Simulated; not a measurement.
System: CdAu (space group Pm-3m).

Calculation: third-order Birch-Murnaghan fit to density functional energies at scaled volumes of the given relaxed cell, shape and atoms relaxed at each volume (as far as symmetry leaves them free); energies count from the fitted minimum; plane waves with PAW datasets, Γ-centred k mesh. All runs: no spin polarisation.

- k mesh: 12×12×12
- occupations: Gaussian
- smearing width: 0.1 eV

Settings that differ: r2SCAN: wave cutoff 500 eV; PBEsol: wave cutoff 420 eV.

What does the calculation give for the energy above the minimum against volume, with one curve for each functional? The cases: r2SCAN; PBEsol.

The fitted equilibrium volumes, smallest first, are PBEsol 18.25, r2SCAN 18.83 Å³/atom. The fitted bulk moduli, smallest first, are r2SCAN 104, PBEsol 117 GPa.

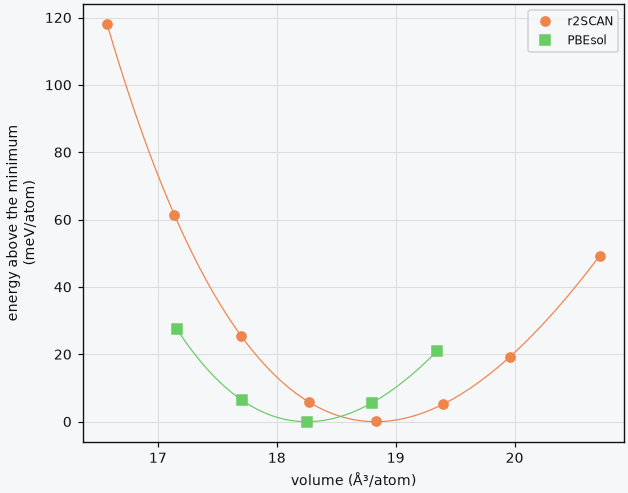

Timing: 13 of the runs behind this (inputs of 2 atoms) took 3.3 to 62 s of wall time each (median 10 s), on one thread of Arm Neoverse V1. The hosts were shared, so the times are rough. The program was a development build.
